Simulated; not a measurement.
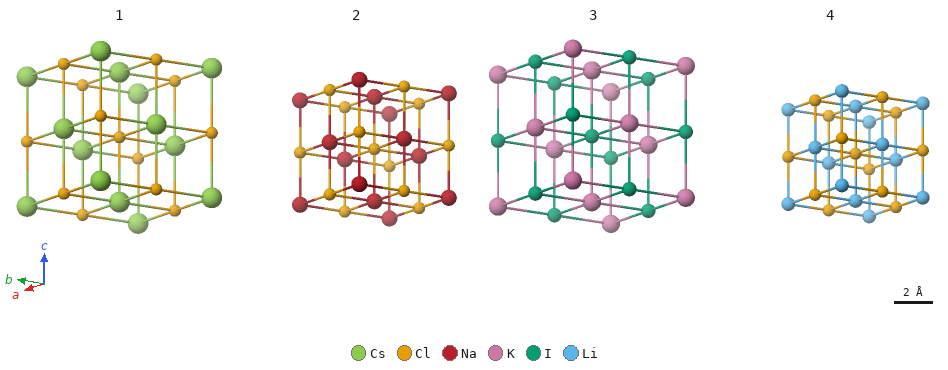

One structure type (space group Fm-3m for the parent) with different elements on its sites, each relaxed in cell and atoms to zero pressure (within 0.1 GPa). A ball-and-stick model of the conventional cell (4 times the calculation's cell), seen from a free direction. Lengths and directions refer to the drawn axes.

All numbers below come from DFT PBE, scalar-relativistic, plane waves, PAW. (plane-wave cutoff 420 eV; occupations gaussian; smearing width 0.02 eV; no spin polarisation) The k-mesh is chosen for each cell (6×6×6, 8×8×8).

### Give the formulas, and rank the crystals by volume per atom, smallest first.

4 = LiCl (17.0 Å³), 2 = NaCl (23.1 Å³), 1 = CsCl (44.2 Å³), 3 = KI (46.4 Å³).

### Which have a band gap?

CsCl: 4.85 eV; NaCl: 5.00 eV; KI: 3.85 eV; LiCl: 6.27 eV.

Run times: 4 of the runs behind this (PBE cell relaxation; inputs of 2 atoms) took 2.4 to 6.8 s of wall time each, on 1 to 4 threads of Intel Xeon Platinum 8259CL (Skylake/Cascade Lake), where recorded. Some hosts were shared, and the program was a development build.
